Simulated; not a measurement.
System: TiSi2.

```
Ti Si
1.0
     2.94646    0.00000    0.00000
     0.00000    3.39215    0.00000
     0.00000    0.00000    8.36469
Ti Si
2 4
Direct
  0.00000 0.00000 0.00000
  0.50000 0.50000 0.50000
  0.00000 0.00000 0.32880
  0.50000 0.50000 0.82880
  0.00000 0.00000 0.67120
  0.50000 0.50000 0.17120
```

Space group Immm; a structure from a database of computed crystals, not necessarily the ambient phase; computed without spin polarisation.

Level of theory: DFT r2SCAN, scalar-relativistic, plane waves, PAW.

Question: What will maps of the valence pseudo-density and electron localisation function show?

Answer: Ti–Si (2.75 Å): ρ at the midpoint is about 0.28 e/Å³; the ELF peaks at about 0.75 in the valence shell of Si, 0.9 Å from its nucleus, and is about 0.45 at the midpoint.

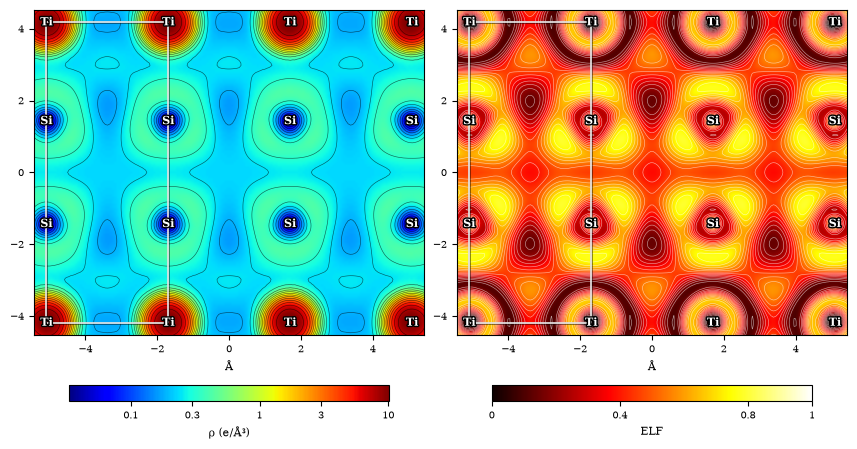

Computed valence pseudo-density and electron localisation function on the (100) plane of the conventional cell, in this order. 

The density is the valence pseudo-density of a PAW calculation; it isn't the true density close to the nuclei.

A run of the r2SCAN cell relaxation behind this (3 atoms in its input) took 5.1 min (wall time) on one thread of Intel Xeon Platinum 8488C (Sapphire Rapids), with a peak memory of 1.2 GiB. The host was shared with other jobs. The program was a development build.
